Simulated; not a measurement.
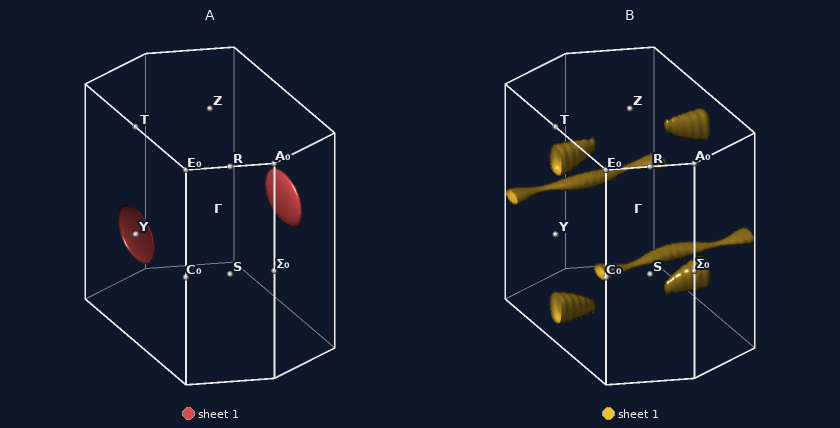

Constant-energy surfaces of GeS in space group Cmcm near its two band edges (0.30 eV into the valence band, 0.10 eV into the conduction band), in unknown order.

Computed with DFT PBE, scalar-relativistic, plane waves, PAW; levels and slopes on a dense k mesh at the converged density. No spin polarisation. The levels come from a k mesh of 20×20×18 points. Unrelaxed database geometry. The cell comes from a database of computed structures, not from a measurement.

Masses come from a second pass at points close to the extrema; at the energies drawn a band may no longer be parabolic.

Which panel shows the holes and which the electrons?

B shows the valence band (holes), A the conduction band (electrons).

Describe the extrema and the gap.

Valence band (extrema up to 0.30 eV from the edge): two equivalent maxima on the T–Y line, principal masses 0.096, 0.11 and 0.50 mₑ; two equivalent maxima on the Y–C₀ line, 0.14 eV below the edge, principal masses 0.062, 0.17 and 0.59 mₑ; two equivalent maxima on the Σ₀–Γ line, 0.18 eV below the edge, principal masses 0.12, 0.15 and 2.23 mₑ. Band 20 forms the valence edge.
Conduction band (extrema up to 0.10 eV from the edge): one minimum at Y, nearly flat in one direction, with masses 0.11 and 1.36 mₑ across. Band 21 forms the conduction edge.
The gap is indirect, 0.49 eV at this level of theory (semilocal functionals give gaps that are too small, and can reorder valleys that lie close).

Cost: 3.7 min on 1 thread of Arm Neoverse N1 (shared host), peak memory 1.2 GiB.
